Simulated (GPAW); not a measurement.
# AlPt (Pm-3m) in GPAW: notebook

Aim: see how the results for AlPt move with the level of theory and the settings. Levels: GLLB-SC, PBE. Tasks: single point, optical spectrum, energy-loss spectrum.

Program: GPAW 26.7.0. These are calculated values, not measurements. Logs are shortened: lines on timing, memory, paths and dates and some standing lists are left out, and cuts for length are marked. The log counts tension as positive stress, the text compression.

**1. The structure**

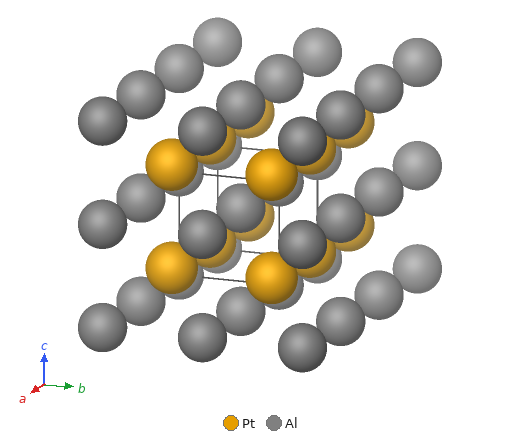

The structure, seen slightly off an axis (platinum amber, aluminium grey).

Measurements of this composition are mostly on another form, of space group No. 198.

**2. Single point, GLLB-SC**

Contents of run.py:

```python
from ase.dft.bandgap import bandgap
from ase.io import read, write
from gpaw import GPAW, PW

atoms = read('AlPt.cif')

calc = GPAW(mode=PW(500),
            xc='GLLBSC',
            kpts={'size': (7, 7, 7), 'gamma': True},
            occupations={'name': 'fermi-dirac', 'width': 0.05},
            nbands=20,
            maxiter=120,
            txt='gpaw.txt')
atoms.calc = calc
energy = atoms.get_potential_energy()
calc.write('gs.gpw')
write('result.traj', atoms)
print('Fermi level:', round(calc.get_fermi_level(), 4), 'eV')
print(f'Gap: {bandgap(calc)[0]:.4f} eV, direct: {bandgap(calc, direct=True)[0]:.4f} eV')
```

Contents of AlPt.cif:

```cif
data_AlPt
_cell_length_a 3.09154600
_cell_length_b 3.09154600
_cell_length_c 3.09154600
_cell_angle_alpha 90.00000000
_cell_angle_beta 90.00000000
_cell_angle_gamma 90.00000000
_space_group_name_H-M_alt 'P1'
_space_group_name_Hall 'P 1'
_space_group_IT_number 1
loop_
_space_group_symop_operation_xyz
'x,y,z'
loop_
_atom_site_label
_atom_site_type_symbol
_atom_site_symmetry_multiplicity
_atom_site_Wyckoff_symbol
_atom_site_fract_x
_atom_site_fract_y
_atom_site_fract_z
_atom_site_occupancy
Pt1 Pt 1 a 0.5000000000 0.5000000000 0.5000000000 1
Al1 Al 1 a 0.0000000000 0.0000000000 0.0000000000 1
```

Potentials or basis: the program's PAW data sets (release 1.2.1) made for this functional, pw.

Command:

```sh
$ OMP_NUM_THREADS=1 python run.py
```

gpaw.txt:

```text
___ ___ ___ _ _ _
 |   |   |_  | | | |
 | | | | | . | | | |
 |__ |  _|___|_____|  26.7.0
 |___|_|

Input parameters:
  kpts: {gamma: True,
         size: (7, 7, 7)}
  maxiter: 120
  mode: {ecut: 500.0,
         name: pw}
  nbands: 20
  occupations: {name: fermi-dirac,
                width: 0.05}
  xc: GLLBSC

System changes: positions, numbers, cell, pbc, initial_charges, initial_magmoms

Initialize ...

species:
  Pt:
    name:    Platinum
    Z:       78.0
    valence: 16
    core:    62
    charge:  0.0  # [|e|]
    compensation charges:
      type: gauss
      rc: 0.41  # [Å]
      lmax: 2
    cutoffs:
      filter: 2.26  # [Å]
      core: 2.26  # [Å]
    projectors
    | kind |    occ | energy [eV] | rcut [Å] |
    |------|--------|-------------|----------|
    |   6s |  1.000 |      -8.677 |    1.307 |
    |   5p |  6.000 |     -58.996 |    1.371 |
    |   6p |  0.000 |      -2.754 |    1.371 |
    |   5d |  9.000 |      -9.406 |    1.307 |
    |    s |        |      18.535 |    1.307 |
    |    d |        |      17.806 |    1.307 |

    Using partial waves for Pt as LCAO basis

  Al:
    name:    Aluminium
    Z:       13.0
    valence: 3
    core:    10
    charge:  0.0  # [|e|]
    compensation charges:
      type: gauss
      rc: 0.34  # [Å]
      lmax: 2
    cutoffs:
      filter: 1.91  # [Å]
      core: 2.36  # [Å]
    projectors
    | kind |    occ | energy [eV] | rcut [Å] |
    |------|--------|-------------|----------|
    |   3s |  2.000 |      -7.950 |    1.085 |
    |   3p |  1.000 |      -3.225 |    1.085 |
    |    s |        |      19.261 |    1.085 |
    |    p |        |      23.986 |    1.085 |
    |    d |        |       0.000 |    1.085 |

    Using partial waves for Al as LCAO basis

Reference energy: -506828.121260  # eV

Spin-paired calculation

Convergence criteria:
 Maximum [total energy] change in last 3 cyles: 0.0005 eV / valence electron
 Maximum integral of absolute [dens]ity change: 0.0001 electrons / valence electron
 Maximum integral of absolute [eigenst]ate change: 4e-08 eV^2 / valence electron
 Maximum number of scf [iter]ations: 120
 (Square brackets indicate name in SCF output, whereas a 'c' in
 the SCF output indicates the quantity has converged.)

Symmetries present (total): 48

  ( 1  0  0)  ( 1  0  0)  ( 1  0  0)  ( 1  0  0)  ( 1  0  0)  ( 1  0  0)
  ( 0  1  0)  ( 0  1  0)  ( 0  0  1)  ( 0  0  1)  ( 0  0 -1)  ( 0  0 -1)
  ( 0  0  1)  ( 0  0 -1)  ( 0  1  0)  ( 0 -1  0)  ( 0  1  0)  ( 0 -1  0)

  ( 1  0  0)  ( 1  0  0)  ( 0  1  0)  ( 0  1  0)  ( 0  1  0)  ( 0  1  0)
  ( 0 -1  0)  ( 0 -1  0)  ( 1  0  0)  ( 1  0  0)  ( 0  0  1)  ( 0  0  1)
  ( 0  0  1)  ( 0  0 -1)  ( 0  0  1)  ( 0  0 -1)  ( 1  0  0)  (-1  0  0)

  ( 0  1  0)  ( 0  1  0)  ( 0  1  0)  ( 0  1  0)  ( 0  0  1)  ( 0  0  1)
  ( 0  0 -1)  ( 0  0 -1)  (-1  0  0)  (-1  0  0)  ( 1  0  0)  ( 1  0  0)
  ( 1  0  0)  (-1  0  0)  ( 0  0  1)  ( 0  0 -1)  ( 0  1  0)  ( 0 -1  0)

  ( 0  0  1)  ( 0  0  1)  ( 0  0  1)  ( 0  0  1)  ( 0  0  1)  ( 0  0  1)
  ( 0  1  0)  ( 0  1  0)  ( 0 -1  0)  ( 0 -1  0)  (-1  0  0)  (-1  0  0)
  ( 1  0  0)  (-1  0  0)  ( 1  0  0)  (-1  0  0)  ( 0  1  0)  ( 0 -1  0)

  ( 0  0 -1)  ( 0  0 -1)  ( 0  0 -1)  ( 0  0 -1)  ( 0  0 -1)  ( 0  0 -1)
  ( 1  0  0)  ( 1  0  0)  ( 0  1  0)  ( 0  1  0)  ( 0 -1  0)  ( 0 -1  0)
  ( 0  1  0)  ( 0 -1  0)  ( 1  0  0)  (-1  0  0)  ( 1  0  0)  (-1  0  0)

  ( 0  0 -1)  ( 0  0 -1)  ( 0 -1  0)  ( 0 -1  0)  ( 0 -1  0)  ( 0 -1  0)
  (-1  0  0)  (-1  0  0)  ( 1  0  0)  ( 1  0  0)  ( 0  0  1)  ( 0  0  1)
  ( 0  1  0)  ( 0 -1  0)  ( 0  0  1)  ( 0  0 -1)  ( 1  0  0)  (-1  0  0)

  ( 0 -1  0)  ( 0 -1  0)  ( 0 -1  0)  ( 0 -1  0)  (-1  0  0)  (-1  0  0)
  ( 0  0 -1)  ( 0  0 -1)  (-1  0  0)  (-1  0  0)  ( 0  1  0)  ( 0  1  0)
  ( 1  0  0)  (-1  0  0)  ( 0  0  1)  ( 0  0 -1)  ( 0  0  1)  ( 0  0 -1)

  (-1  0  0)  (-1  0  0)  (-1  0  0)  (-1  0  0)  (-1  0  0)  (-1  0  0)
  ( 0  0  1)  ( 0  0  1)  ( 0  0 -1)  ( 0  0 -1)  ( 0 -1  0)  ( 0 -1  0)
  ( 0  1  0)  ( 0 -1  0)  ( 0  1  0)  ( 0 -1  0)  ( 0  0  1)  ( 0  0 -1)

343 k-points: 7 x 7 x 7 Monkhorst-Pack grid
20 k-points in the irreducible part of the Brillouin zone
       k-points in crystal coordinates                weights
   0:     0.00000000    0.00000000    0.00000000          1/343
   1:     0.14285714    0.00000000    0.00000000          6/343
   2:     0.14285714    0.14285714    0.00000000         12/343
   3:     0.14285714    0.14285714    0.14285714          8/343
   4:     0.28571429    0.00000000    0.00000000          6/343
   5:     0.28571429    0.14285714    0.00000000         24/343
   6:     0.28571429    0.14285714    0.14285714         24/343
   7:     0.28571429    0.28571429    0.00000000         12/343
   8:     0.28571429    0.28571429    0.14285714         24/343
   9:     0.28571429    0.28571429    0.28571429          8/343
          ...
  19:     0.42857143    0.42857143    0.42857143          8/343

Wave functions: Plane wave expansion
  Cutoff energy: 500.000 eV
  Number of coefficients (min, max): 738, 764
  Pulay-stress correction: 0.000000 eV/Ang^3 (de/decut=0.000000)
  Using FFTW library
  ScaLapack parameters: grid=1x1, blocksize=None
  Wavefunction extrapolation:
    Improved wavefunction reuse through dual PAW basis

Occupation numbers: Fermi-Dirac:
  width: 0.0500  # eV

Eigensolver
   Davidson(niter=2)

Densities:
  Coarse grid: 16*16*16 grid
  Fine grid: 32*32*32 grid
  Total Charge: 0.000000

Density mixing:
  Method: separate
  Backend: msr1
  Linear mixing parameter: 0.05
  old densities: 10
  Width of damping distribution: 1.1
  Damping of long wavelength oscillations: 20

Hamiltonian:
  XC and Coulomb potentials evaluated on a 32*32*32 grid
  Using the GLLBSC Exchange-Correlation functional
  External potential:
    NoExternalPotential

XC parameters: GLLBSC functional being used consists of
  -----------------------------------------------------------------------
  | Weight | Module     | Description                                   |
  -----------------------------------------------------------------------
  |  1.000 | SCREENING  | GGA_X_PBE_SOL with 2 nearest neighbor stencil |
  |  1.000 | RESPONSE   | eps=0.0500 eV                                 |
  |  1.000 | XC         | GGA_C_PBE_SOL with 2 nearest neighbor stencil |
  -----------------------------------------------------------------------

Number of atoms: 2
Number of atomic orbitals: 16
Number of bands in calculation: 20
Number of valence electrons: 19
Bands to converge: occupied

... initialized

Initializing position-dependent things.

Density initialized from atomic densities
Creating initial wave functions:
  16 bands from LCAO basis set
  4 bands from random numbers

   .-------.
  /|       |
 * |       |
 | |  Pt   |
 | .-------.
 |/       /
 Al------*

Atomic positions and initial magnetic moments

Positions:
   0 Pt     1.545773    1.545773    1.545773    ( 0.0000,  0.0000,  0.0000)
   1 Al     0.000000    0.000000    0.000000    ( 0.0000,  0.0000,  0.0000)

Unit cell:
           periodic     x           y           z      points  spacing
  1. axis:    yes    3.091546    0.000000    0.000000    16     0.1932
  2. axis:    yes    0.000000    3.091546    0.000000    16     0.1932
  3. axis:    yes    0.000000    0.000000    3.091546    16     0.1932

  Lengths:   3.091546   3.091546   3.091546
  Angles:   90.000000  90.000000  90.000000

Effective grid spacing dv^(1/3) = 0.1932

iter:   1   -14.428771
iter:   2   -13.926021   -1.35  -1.28
iter:   3   -13.682978   -2.93  -1.42
iter:   4   -13.162062   -2.88  -1.53
iter:   5   -12.973398   -3.13  -1.92
iter:   6   -13.022401   -3.61  -2.41
iter:   7   -13.026637   -5.32  -2.43
iter:   8   -13.026471c  -4.82  -2.48
iter:   9   -13.022530c  -5.89  -2.69
iter:  10   -13.010821   -4.75  -2.76
iter:  11   -13.009338   -5.71  -3.52
iter:  12   -13.008984c  -7.16  -4.40c
iter:  13   -13.009004c  -8.16c -4.65c

Converged after 13 iterations.

Dipole moment: (0.000000, 0.000000, 0.000000) |e|*Ang

Energy contributions relative to reference atoms: (reference = -506828.121260)

Kinetic:        +46.093963
Potential:      -42.835384
External:        +0.000000
XC:             -15.651881
Entropy (-ST):   -0.003635
Local:           -0.613884
SIC:             +0.000000
--------------------------
Free energy:    -13.010822
Extrapolated:   -13.009004

GLLBSC response reference energy: 10.17942 eV (from Fermi level)

Showing only first 2 kpts
 Kpt  Band  Eigenvalues  Occupancy
  0     7      7.03391    2.00000
  0     8      7.03391    2.00000
  0     9     14.31830    0.00000
  0    10     14.31830    0.00000

  1     7      6.73199    2.00000
  1     8      7.06594    2.00000
  1     9     12.47326    0.00000
  1    10     14.94862    0.00000

Fermi level: 10.17925

No gap
No difference between direct/indirect transitions
Writing to gs.gpw (mode='')
```

Wall time 6.7 s (1 thread of Arm Neoverse V1, shared host); peak memory 0.13 GiB.

What came out:

| Property | Result |
| --- | --- |
| Band gap on the k mesh, Kohn-Sham part alone | none (metal or under the smearing width) |

Levels at points of the mesh, in eV from the Fermi level:
```tsv
k point	band 6	band 7	band 8	band 9	band 10	band 11	band 12	band 13
(0.00, 0.00, 0.00)	-6.00	-3.15	-3.15	-3.15	4.14	4.14	4.14	9.34
```

Caveat: a model potential gives levels but no total energy.

**3. Optical spectrum, GLLB-SC**

Edit run.py of step 2 so:

```diff
@@ -3,2 +3,3 @@
 from gpaw import GPAW, PW
+from gpaw.response.df import DielectricFunction
 
@@ -11,3 +12,4 @@
             nbands=20,
-            maxiter=120,
+            convergence={'density': 1e-06},
+            maxiter=150,
             txt='gpaw.txt')
@@ -19 +21,11 @@
 print(f'Gap: {bandgap(calc)[0]:.4f} eV, direct: {bandgap(calc, direct=True)[0]:.4f} eV')
+
+dense = calc.fixed_density(kpts={'size': (22, 22, 22), 'gamma': True},
+                           nbands=48, convergence={'bands': 42, 'eigenstates': 1e-7},
+                           update_fermi_level=True, txt='dense.txt')
+dense.write('dense.gpw', mode='all')
+
+df = DielectricFunction('dense.gpw', frequencies={'type': 'nonlinear', 'domega0': 0.05, 'omega2': 10},
+                        eta=0.1, ecut=50, nbands=42, rate='eta', txt='df.txt')
+for direction in ['x']:
+    df.get_dielectric_function(xc='RPA', direction=direction, filename=f'df_{direction}.csv')
```

AlPt.cif is that of step 2.

Potentials or basis: the program's PAW data sets (release 1.2.1) made for this functional, pw.

Command:

```sh
$ OMP_NUM_THREADS=1 python run.py
```

gpaw.txt:

```text
___ ___ ___ _ _ _
 |   |   |_  | | | |
 | | | | | . | | | |
 |__ |  _|___|_____|  26.7.0
 |___|_|

Input parameters:
  convergence: {density: 1e-06}
  kpts: {gamma: True,
         size: (7, 7, 7)}
  maxiter: 150
  mode: {ecut: 500.0,
         name: pw}
  nbands: 20
  occupations: {name: fermi-dirac,
                width: 0.05}
  xc: GLLBSC

System changes: positions, numbers, cell, pbc, initial_charges, initial_magmoms

Initialize ...

species:
  Pt:
    name:    Platinum
    Z:       78.0
    valence: 16
    core:    62
    charge:  0.0  # [|e|]
    compensation charges:
      type: gauss
      rc: 0.41  # [Å]
      lmax: 2
    cutoffs:
      filter: 2.26  # [Å]
      core: 2.26  # [Å]
    projectors
    | kind |    occ | energy [eV] | rcut [Å] |
    |------|--------|-------------|----------|
    |   6s |  1.000 |      -8.677 |    1.307 |
    |   5p |  6.000 |     -58.996 |    1.371 |
    |   6p |  0.000 |      -2.754 |    1.371 |
    |   5d |  9.000 |      -9.406 |    1.307 |
    |    s |        |      18.535 |    1.307 |
    |    d |        |      17.806 |    1.307 |

    Using partial waves for Pt as LCAO basis

  Al:
    name:    Aluminium
    Z:       13.0
    valence: 3
    core:    10
    charge:  0.0  # [|e|]
    compensation charges:
      type: gauss
      rc: 0.34  # [Å]
      lmax: 2
    cutoffs:
      filter: 1.91  # [Å]
      core: 2.36  # [Å]
    projectors
    | kind |    occ | energy [eV] | rcut [Å] |
    |------|--------|-------------|----------|
[... 108 lines left out ...]
  |  1.000 | SCREENING  | GGA_X_PBE_SOL with 2 nearest neighbor stencil |
  |  1.000 | RESPONSE   | eps=0.0500 eV                                 |
  |  1.000 | XC         | GGA_C_PBE_SOL with 2 nearest neighbor stencil |
  -----------------------------------------------------------------------

Number of atoms: 2
Number of atomic orbitals: 16
Number of bands in calculation: 20
Number of valence electrons: 19
Bands to converge: occupied

... initialized

Initializing position-dependent things.

Density initialized from atomic densities
Creating initial wave functions:
  16 bands from LCAO basis set
  4 bands from random numbers

   .-------.
  /|       |
 * |       |
 | |  Pt   |
 | .-------.
 |/       /
 Al------*

Atomic positions and initial magnetic moments

Positions:
   0 Pt     1.545773    1.545773    1.545773    ( 0.0000,  0.0000,  0.0000)
   1 Al     0.000000    0.000000    0.000000    ( 0.0000,  0.0000,  0.0000)

Unit cell:
           periodic     x           y           z      points  spacing
  1. axis:    yes    3.091546    0.000000    0.000000    16     0.1932
  2. axis:    yes    0.000000    3.091546    0.000000    16     0.1932
  3. axis:    yes    0.000000    0.000000    3.091546    16     0.1932

  Lengths:   3.091546   3.091546   3.091546
  Angles:   90.000000  90.000000  90.000000

Effective grid spacing dv^(1/3) = 0.1932

iter:   1   -14.428771
iter:   2   -13.926021   -1.35  -1.28
iter:   3   -13.682978   -2.93  -1.42
iter:   4   -13.162062   -2.88  -1.53
iter:   5   -12.973398   -3.13  -1.92
iter:   6   -13.022401   -3.61  -2.41
iter:   7   -13.026637   -5.32  -2.43
iter:   8   -13.026471c  -4.82  -2.48
iter:   9   -13.022530c  -5.89  -2.69
iter:  10   -13.010821   -4.75  -2.76
iter:  11   -13.009338   -5.71  -3.52
iter:  12   -13.008984c  -7.16  -4.40
iter:  13   -13.009004c  -8.16c -4.65
iter:  14   -13.009056c  -9.17c -5.03
iter:  15   -13.009060c -11.07c -5.64
iter:  16   -13.009058c -12.17c -6.43c

Converged after 16 iterations.

Dipole moment: (0.000000, 0.000000, 0.000000) |e|*Ang

Energy contributions relative to reference atoms: (reference = -506828.121260)

Kinetic:        +46.096825
Potential:      -42.839709
External:        +0.000000
XC:             -15.651580
Entropy (-ST):   -0.003635
Local:           -0.612777
SIC:             +0.000000
--------------------------
Free energy:    -13.010876
Extrapolated:   -13.009058

GLLBSC response reference energy: 10.17931 eV (from Fermi level)

Showing only first 2 kpts
 Kpt  Band  Eigenvalues  Occupancy
  0     7      7.03409    2.00000
  0     8      7.03409    2.00000
  0     9     14.31826    0.00000
  0    10     14.31826    0.00000

  1     7      6.73215    2.00000
  1     8      7.06611    2.00000
  1     9     12.47323    0.00000
  1    10     14.94858    0.00000

Fermi level: 10.17932

No gap
No difference between direct/indirect transitions
Writing to gs.gpw (mode='')
```

stdout:

```text
Fermi level: 10.1793 eV
Gap: 0.0000 eV, direct: 0.0000 eV
```

Run time: 4.1 min. Hardware: 1 thread of Arm Neoverse V1, shared host; peak memory 0.55 GiB.

Results:

```
Band gap on the k mesh, Kohn-Sham part alone : none (metal or under the smearing width)
```

Dielectric function (mean over the directions given):
| energy (eV) | real part | imaginary part |
| --- | --- | --- |
| 0.67 | -131.89 | 71.92 |
| 1.04 | -58.83 | 17.45 |
| 1.54 | -16.92 | 9.02 |
| 2.00 | -5.69 | 12.18 |
| 2.54 | -8.34 | 15.16 |
| 2.91 | -6.98 | 8.95 |
| 3.43 | -4.58 | 5.42 |
| 3.89 | -2.83 | 6.36 |
| 4.44 | -1.58 | 4.89 |
| 4.79 | -1.47 | 4.89 |
| 5.31 | -0.06 | 3.73 |
| 5.76 | 0.65 | 5.09 |
| 6.31 | -0.12 | 4.52 |
| 6.79 | -0.25 | 4.96 |
| 7.12 | -0.49 | 4.61 |
| 7.63 | -0.27 | 4.12 |
| 8.16 | 0.09 | 4.06 |
| 8.71 | -0.54 | 4.36 |
| 9.08 | -0.85 | 4.13 |
| 9.56 | -0.96 | 3.56 |
| 10.06 | -1.14 | 3.47 |
| 10.57 | -1.20 | 3.00 |
| 10.88 | -1.18 | 2.86 |
| 11.41 | -1.28 | 2.42 |
| 11.96 | -1.09 | 2.20 |
| 12.42 | -1.20 | 2.14 |
| 12.88 | -1.21 | 1.76 |
| 13.36 | -1.12 | 1.53 |
| 13.85 | -0.90 | 1.16 |
| 14.35 | -0.74 | 1.09 |
| 14.86 | -0.66 | 0.98 |
| 15.26 | -0.56 | 0.97 |
| 15.80 | -0.47 | 0.87 |
| 16.36 | -0.46 | 0.79 |
| 16.93 | -0.37 | 0.64 |
| 17.36 | -0.29 | 0.56 |
| 17.96 | -0.12 | 0.56 |
| 18.58 | -0.05 | 0.50 |
| 19.22 | 0.00 | 0.47 |
| 19.87 | 0.12 | 0.41 |

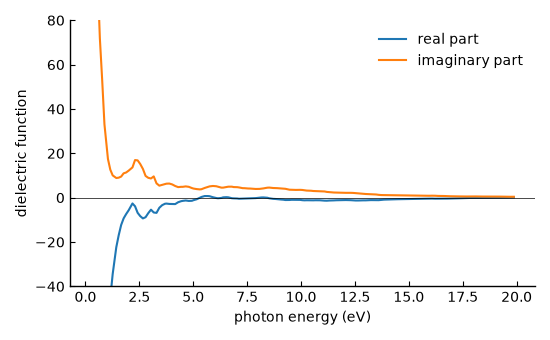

The dielectric function.

Caveat: the intraband term hangs on this k mesh; a model potential gives levels but no total energy; the long-wavelength limit can be off by several per cent where d states take part; response on these states lacks terms of the Hamiltonian; independent-particle spectra lack excitons. The run has no spin-orbit coupling, so splittings on Pt are missing.

(Part 1 of 2 ends here.)
